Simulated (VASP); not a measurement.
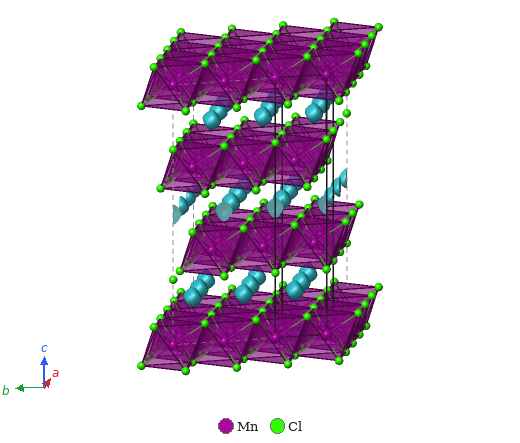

Bond-valence mismatch map for Li+ in MnCl2 (R-3m, No. 166): the teal surface encloses the points where |V − 1| < 0.3 v.u. (3×3×1 cells, view from a free direction). Pale faces close the region where the drawn box cuts it.

At each point the valence sum V of a Li+ ion is computed from the anions within 5 Å (s = exp((R0 − d)/b), R0 fitted to published crystal structures with b = 0.37 Å; R0: Li+–Cl 1.904 Å). Points too close to the other cations are excluded (2.0 Å from Mn). Li+ is a guest here, not part of the formula. This is an empirical screen for pathways, not an energy calculation.

The cell is taken from an entry of the Crystallography Open Database, as set up for an electronic-structure calculation.

```cif
data_structure
_symmetry_space_group_name_H-M 'R-3m:H'
_symmetry_Int_Tables_number 166
_cell_length_a 3.6860
_cell_length_b 3.6860
_cell_length_c 17.4700
_cell_angle_alpha 90.000
_cell_angle_beta 90.000
_cell_angle_gamma 120.000
_cell_volume 205.56
loop_
_atom_site_label
_atom_site_type_symbol
_atom_site_symmetry_multiplicity
_atom_site_Wyckoff_symbol
_atom_site_fract_x
_atom_site_fract_y
_atom_site_fract_z
_atom_site_occupancy
Mn1 Mn 3 a 0.00000 0.00000 0.00000 1
Cl1 Cl 6 c 0.66667 0.33333 0.08333 1
```

What pathways for Li+ does the map suggest at this level?

Answer. No path at this level: the regions are isolated pockets that do not connect across cells.

At which mismatch do paths open?

Answer. No path opens below 0.7 v.u. These are grid estimates, good to about 0.1 v.u.

The PBE single point behind this (3 atoms in its input) took 9.4 min of wall time on one MPI rank of Intel Xeon Platinum 8488C (Sapphire Rapids). Launch command: `mpirun -np 1 vasp_std > vasp.out`. The host was shared with other jobs, which can slow a run.
